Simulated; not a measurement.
```
Co O
1.0
     3.20444    0.00000    0.00000
    -1.60222    2.77513    0.00000
     0.00000    0.00000    7.69941
Co O
3 3
Direct
  0.66667 0.33333 0.33231
  0.33333 0.66667 0.66564
  0.00000 0.00000 0.99898
  0.66667 0.33333 0.08435
  0.33333 0.66667 0.41769
  0.00000 0.00000 0.75102
```

Space group R3m; a cell that goes back to a database of computed crystals (as listed there, or changed since), not necessarily the ambient phase; spin-polarised.

Level of theory: Kohn-Sham DFT of a periodic cell, PBE, built-in PAW.

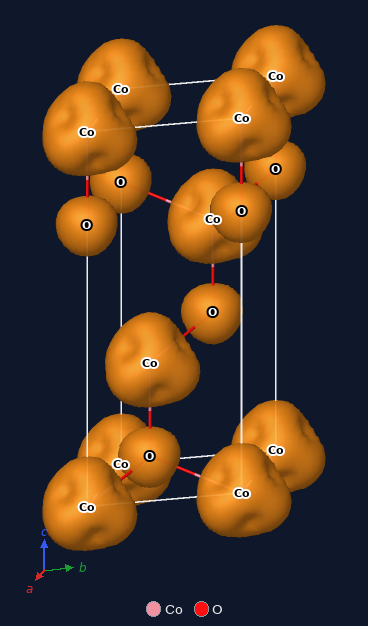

CoO. Isosurfaces of the spin density (up minus down) at +0.1 (orange) and −0.1 e/Å³ (purple), seen slightly off an axis. Sticks mark near contacts.

**Describe the spin distribution.**

The largest spin moments sit on Co: +2.2 μB (×3) in one cell of 6 atoms, with smaller moments on other sites: O (up to +0.30 μB): parallel moments (a ferromagnetic arrangement) in this solution. The cell of the calculation (2 atoms) carries 2.8 μB of net spin moment. Only one sign reaches the isovalue.

Cost: the PBE single point behind this (2 atoms in its input) took 9.2 s (wall time) on 2 threads of Arm Neoverse V1, with a peak memory of 0.38 GiB. The command was `dft run input.yaml --threads 2 --pin off --max-ram 5632MiB --backend cpu --events-out ev --progress --plain --runs-dir out`. The host was shared, and the program was a development build.
